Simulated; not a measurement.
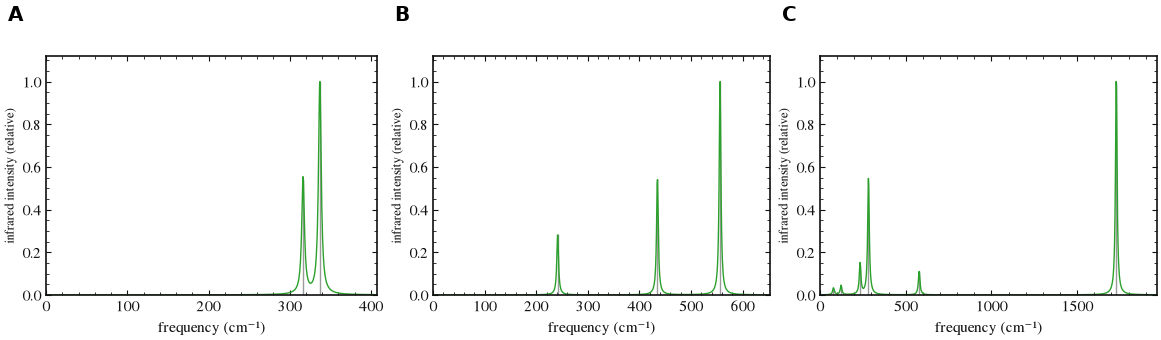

Each panel shows the infrared spectrum of the zone-centre phonons for one of these solids: MgS, P6_3mc (No. 186), 22.5 Å³/atom; SnO₂, I4_1/amd (No. 141), 13.7 Å³/atom; Sr₂BBrN₂, R-3m (No. 166), 21.1 Å³/atom.

Computed with an electronic-structure code: perturbation theory at the zone centre of a relaxed insulator, optical modes (intensities summed over a level), dielectric tensors and Born charges, a negative frequency is imaginary, spin-unpolarised plane waves. Level: PBEsol.

**Which panel belongs to which solid?**

A is MgS (strongest line at 337.1, highest clear line at 337.1 cm⁻¹); B is SnO₂ (strongest line at 556.4, highest clear line at 556.4 cm⁻¹); C is Sr₂BBrN₂ (strongest line at 1728.4, highest clear line at 1728.4 cm⁻¹).

For MgS, limits of the calculation: response not fully shown to be converged on the k mesh.

Run times: 3 timed runs behind this (PBEsol phonon) took 52 s to 4.8 min of wall time each, on 2 to 4 threads of Arm Neoverse V1. The hosts were shared, and the program was a development build.
